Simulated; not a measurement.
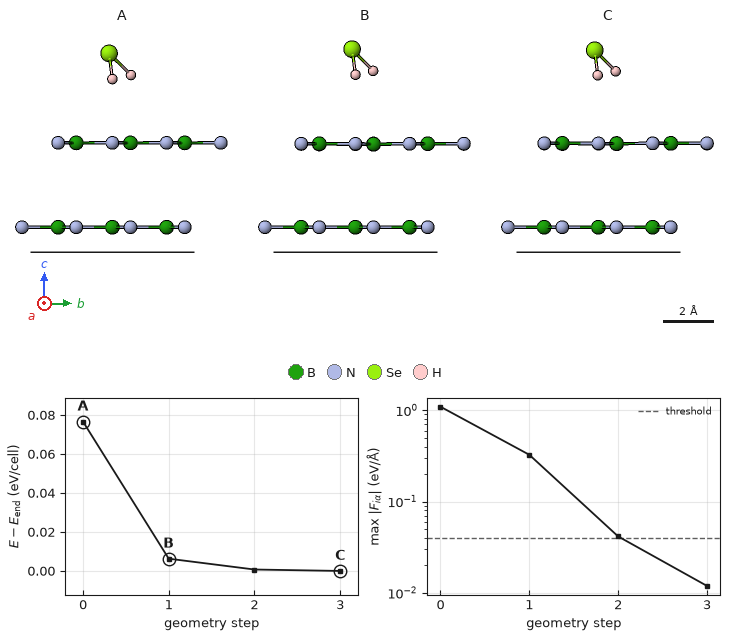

Frames of a constrained relaxation of a slab of composition B₁₈H₂SeN₁₈ (cut from the P6_3/mmc phase), marked on the history of the run. A ball-and-stick model of the cell of the calculation, outlined in the plane, without the vacuum (origin shifted), seen along the a axis.

Case: 1 H2Se a cell, tilted, over a top N site. The slab is the (0 0 1) face of BN with H2Se on it. 18 atoms are held fixed.

The calculation used an electronic-structure code, DFT PBE+D3(BJ), scalar-relativistic, plane waves, PAW. Settings: plane-wave cutoff 420 eV; k-point mesh 3 × 3 × 1; occupations gaussian; smearing width 0.05 eV; no spin polarisation; dipole correction; atoms relaxed in a fixed cell; force threshold 0.04 eV/Å; at most 100 steps.

Question: Describe the path.

Answer: Over 3 geometry steps the energy falls by 76.6 meV per cell of the calculation. The largest force component goes from 1.1 to 0.012 eV/Å. An H atom moves most: 0.19 Å at 36° to the normal (+c side). Largest moves by element: H 0.19 Å, Se 0.14 Å, N 0.04 Å, B 0.03 Å. The lattice vectors keep their values. Among the contacts that change: H–Se 1.537 → 1.478 Å. The run took 44 s on 4 threads of Intel(R) Xeon(R) 6975P-C (Granite Rapids), with other jobs on the host, peak memory 2.8 GiB. From step 0 to 1: an H atom moves most (0.19 Å), energy −70.3 meV per cell of the calculation. From step 1 to 3: an H atom moves most (0.06 Å), energy −6.3 meV per cell of the calculation.

Limits of the set-up: the periodic images lie only 7.5 Å apart, so the values are limited by the cell's size.
